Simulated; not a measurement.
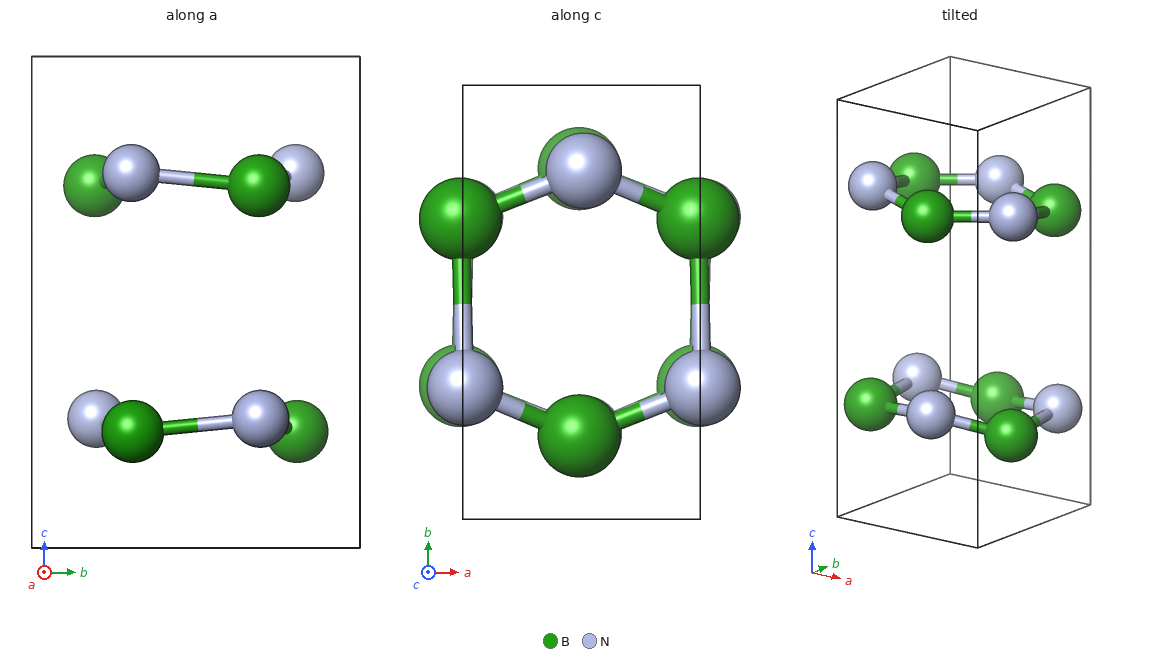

Crystal structure, ball-and-stick style, seen along the a axis, along the c axis and slightly off an axis. The conventional unit cell is drawn as a box.

The box has a = 2.524 Å, b = 4.566 Å, c = 6.900 Å, α = 90.00°, β = 97.78°, γ = 90.00°.

Counted as bonded: B–N up to 1.80 Å (cut-off distances).

> Which compound is drawn?

BN. The cell holds 4 B, 4 N, counting shared atoms by their share.

> Give the crystal system and centring.

Base-centred monoclinic.

> Which of the 230 space groups is it?

Cc (No. 9), with B on 4a and N on 4a.

The starting point was a structure as deposited in the Crystallography Open Database. The cell was then strained or its atoms displaced on purpose. The program was used for an electronic-structure calculation on it.

At this level of theory the cell isn't at rest (force components up to 4.8 eV/Å), so its distances can differ from those at equilibrium, the more so the softer the solid.

The PBE single point behind this (4 atoms in its input) needed 22 s of wall time on one thread (processor not recorded). Launch command: `dft run input.yaml --threads 1 --pin off --max-ram 1331MiB --backend cpu --events-out ev --progress --plain --runs-dir out`. The program was a development build.
